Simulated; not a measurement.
System: CrCuO$_{2}$, space group R-3m, 4 atoms in the primitive cell.

```xyz
4
Lattice="1.4867 0.8583 5.7000 -1.4867 0.8583 5.7000 0.0000 -1.7167 5.7000" Properties=species:S:1:pos:R:3 pbc="T T T"
Cu    0.0000    0.0000    0.0000
Cr    0.0000    0.0000    8.5500
O     0.0000    0.0000   15.2546
O     0.0000    0.0000    1.8454
```

BLYP, built-in PAW, collinear spin, ferromagnetic start, no spin-orbit coupling, 10×10×10 k mesh, 420 eV cutoff, Fermi-Dirac smearing of 0.05 eV.

Predict the main features of the band structure and density of states. The path is Γ–L–B1|B–Z–Γ–X|Q–F–P1–Z|L–P.

A semiconductor. The gap along this path is 1.06 eV and indirect, from the valence-band top between Q and F to the conduction-band bottom at L; the smallest direct gap within one spin is 1.65 eV, at L. The top filled level has spin up and the bottom empty one spin down. The two spin channels differ: the cell has a net moment of 3.0 μB, with spin up in the majority.

The run ends ferromagnetic, with 3.00 μB a cell. The magnetic state is the one that this start led to; another may lie lower. The PAW data sets were made with another functional. LDA, GGA and most meta-GGA functionals understate gaps. The cell is at 10 GPa in this functional. In reduced coordinates of the cell that was run, L is (0.5, 0, 0), B1 is (0.5, 0.182, −0.182), B is (0.818, 0.5, 0.182), Z is (0.5, 0.5, 0.5), X is (0.341, 0, −0.341), Q is (0.659, 0.341, 0), F is (0.5, 0.5, 0), P1 is (0.659, 0.659, 0.182) and P is (0.818, 0.341, 0.341).

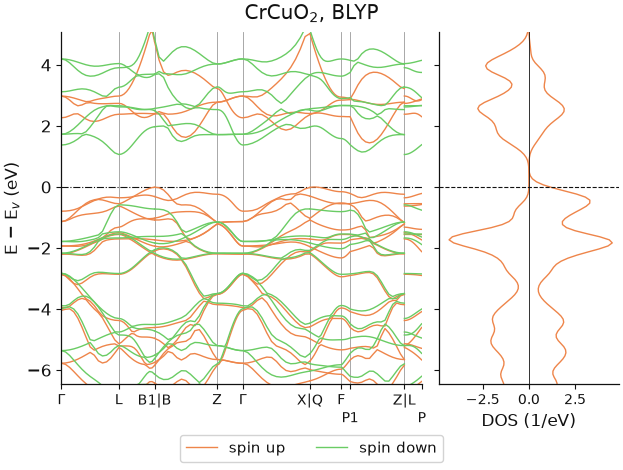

Band structure and density of states. Energies are counted from the top of the valence band. Spin-down states are drawn negative. The DOS curve is built from the levels of the k mesh with Gaussians 0.55 eV wide, which also blur the band edges; ripples of that width can come from the mesh.

Cost: the BLYP band structure behind this (4 atoms in its input) took 8.3 s on 2 threads of Intel Xeon 6975P-C (Granite Rapids), with a peak memory of 0.57 GiB. Launch command: `dft run input.yaml --threads 2 --pin off --max-ram 5120MiB --backend cpu --events-out ev --progress --plain --runs-dir out`. The host was shared, so the time is rough. The program was a development build.
